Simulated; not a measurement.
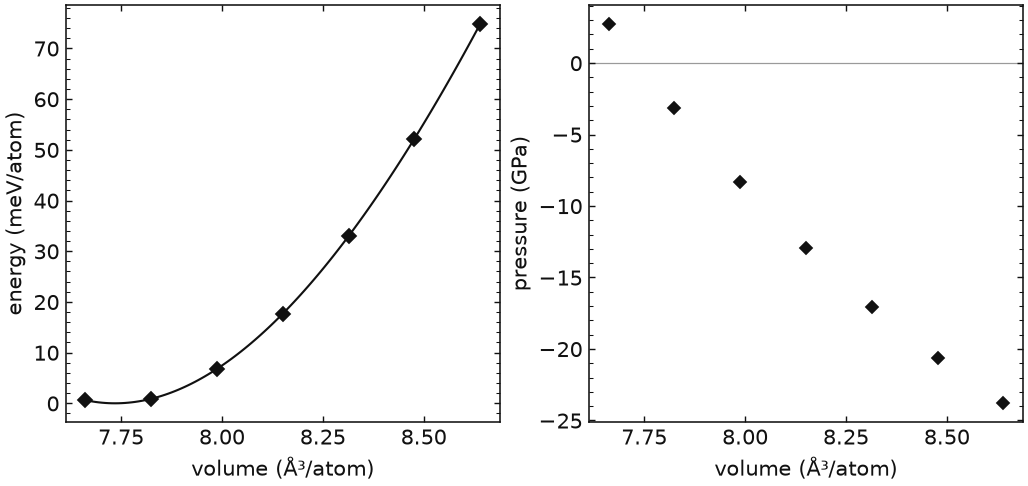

The figure shows the energy and pressure against volume for HRh, space group Fm-3m (No. 225).

Cell as given: a = 2.846 Å, b = 2.846 Å, c = 2.846 Å, α = 60.00°, β = 60.00°, γ = 60.00°; 2 atoms.

Calculation: plane-wave DFT, no spin polarisation; energies at scaled volumes of the given cell, shape and fractions fixed, counted from the fit's minimum, third-order Birch-Murnaghan fit. Level: PBEsol with D3(BJ).

| setting | value |
| --- | --- |
| k mesh | 11×11×11 |
| occupations | Methfessel–Paxton |
| smearing width | 0.15 eV |
| potentials | PseudoDojo PBEsol |
| wave cutoff | 1197 eV |
| density cutoff | 4789 eV |

What equilibrium volume and bulk modulus follow from the curve?

Answer. A third-order Birch–Murnaghan fit gives V0 = 7.74 Å³/atom, B0 = 281 GPa and B′ = 4.8.

How does the pressure vary with volume?

Answer. It falls from 2.73 GPa at volume 7.6616 Å³/atom to −23.80 GPa at 8.6397 Å³/atom, and changes sign near 7.74 Å³/atom.

Cost: the PBEsol+D3(BJ) equation of state behind this (2 atoms in its input) took 9.1 s of wall time on 2 threads of Arm Neoverse V2. The host was shared, and the program was a development build.
